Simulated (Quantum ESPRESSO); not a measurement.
## Energy of HfN along an even scaling of the cell

System: HfN (Fm-3m, 2 atoms in the cell).
Method: Kohn-Sham DFT of a periodic cell, PBE, spin-orbit coupling, PseudoDojo 0.4 FR PBE standard, no spin polarisation (Quantum ESPRESSO 7.5).

The 7 runs differ only in the geometry, by an even scaling of the cell at fixed fractional positions. The structure derives from an entry of the Crystallography Open Database.

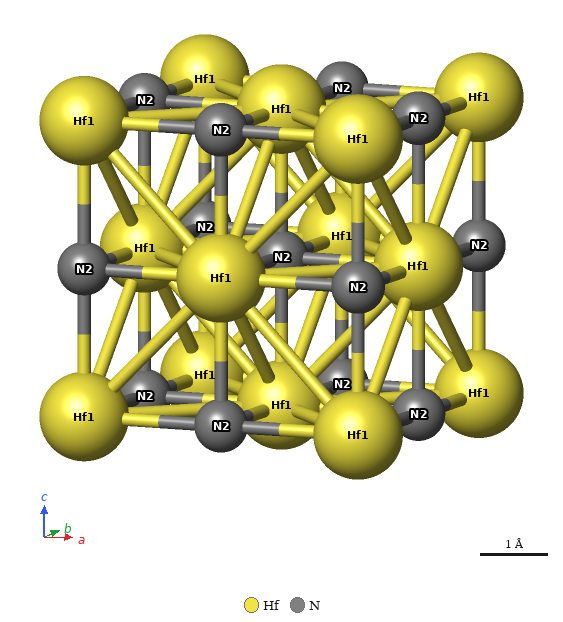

Figure 1. The structure of run 4 (ball-and-stick view of the cell 4 times as large as that of the calculation, set on its symmetry axes, seen slightly off an axis; atoms are numbered from 1 in the order of the input).

### Input of run 4
```
&CONTROL
  calculation = 'scf'
  prefix = 'pwscf'
  outdir = './tmp'
  pseudo_dir = './pseudo'
  tprnfor = .true.
  tstress = .true.
  disk_io = 'nowf'
/
&SYSTEM
  ibrav = 0
  nat = 2
  ntyp = 2
  ecutwfc = 84
  nbnd = 30
  occupations = 'smearing'
  smearing = 'fd'
  degauss = 0.00367493
  noncolin = .true.
  lspinorb = .true.
/
&ELECTRONS
  conv_thr = 4d-10
  electron_maxstep = 120
  mixing_beta = 0.5
/
ATOMIC_SPECIES
Hf   178.4900 Hf.upf
N     14.0070 N.upf
CELL_PARAMETERS angstrom
   0.0000000000    2.2560000000    2.2560000000
   2.2560000000    0.0000000000    2.2560000000
   2.2560000000    2.2560000000    0.0000000000
ATOMIC_POSITIONS crystal
Hf     0.0000000000    0.0000000000    0.0000000000
N      0.5000000000    0.5000000000    0.5000000000
K_POINTS automatic
10 10 10 0 0 0
```

Command:
```bash
OMP_NUM_THREADS=1 pw.x -in pw.in > pw.out
```

Run 3 differs from it as follows:
```diff
-   0.0000000000    2.2560000000    2.2560000000
-   2.2560000000    0.0000000000    2.2560000000
-   2.2560000000    2.2560000000    0.0000000000
+   0.0000000000    2.2408586042    2.2408586042
+   2.2408586042    0.0000000000    2.2408586042
+   2.2408586042    2.2408586042    0.0000000000
```

### Results, with one run withheld

```csv
run,volume per atom (Å³),"free energy per atom, from the lowest run given (meV)",pressure (GPa)
1,10.793,72.22,26.52
2,11.023,39.72,18.95
3,11.252,?,?
4,11.482,4.58,6.00
5,11.712,0.00,0.47
6,11.941,2.95,−4.51
7,12.171,12.68,−9.00
```

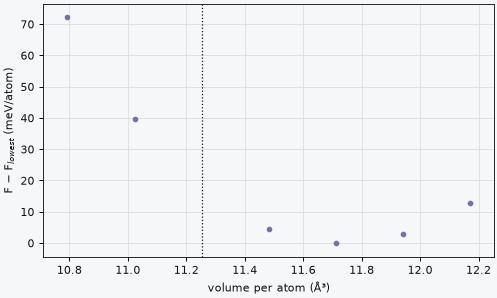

Figure 2. Free energy per atom of the runs given; the dotted line marks run 3.

What should run 3 give?

A cubic polynomial in V^(−2/3) (the Birch–Murnaghan form), fitted to the 6 runs given, misses them by at most 0.02 meV per atom. With x = V^(−2/3) − 0.19624 Å⁻², it reads F = 3.8349 + 3009.2 x + 5.865e+05 x² + 3.5293e+05 x³ (meV per atom). At run 3 it gives 17.57 meV per atom, and the run itself gives 17.51. The slope of the fit gives a pressure −dF/dV of 12.16 GPa there, and the run prints 12.14 GPa. The fit has its minimum at 11.733 Å³ per atom, where V d²F/dV² gives 266 GPa: the bulk modulus at this level, since symmetry fixes the shape and the positions.

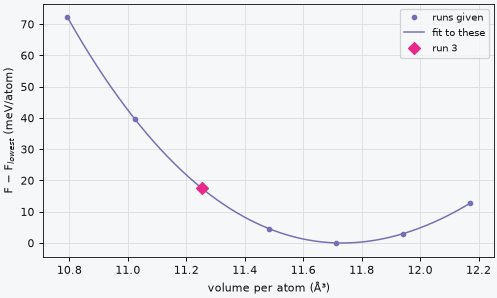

Figure 3. The fit and the withheld run.

### Some lines of the output (run 3)
```
[...]
     total energy              =    -134.02123396 Ry
     total energy              =    -134.06396659 Ry
     total energy              =    -134.06442361 Ry
     total energy              =    -134.06442983 Ry
     total energy              =    -134.06442330 Ry
     total energy              =    -134.06441829 Ry
     total energy              =    -134.06441996 Ry
     total energy              =    -134.06442005 Ry
     total energy              =    -134.06442003 Ry
     the Fermi energy is    19.2892 ev
!    total energy              =    -134.06442004 Ry
     The total energy is F=E-TS. E is the sum of the following terms:
     Computing stress (Cartesian axis) and pressure
          total   stress  (Ry/bohr**3)                   (kbar)     P=      121.36
```

Notes: The cell holds an odd number of electrons but the run has no spin polarisation.

Cost: 7 timed runs behind this (PBE single point with spin-orbit coupling; inputs of 2 atoms) took 1.9 to 2.1 min of wall time each (median 2 min), on one thread of Arm Neoverse V1. The hosts were shared with other jobs, which can slow a run.
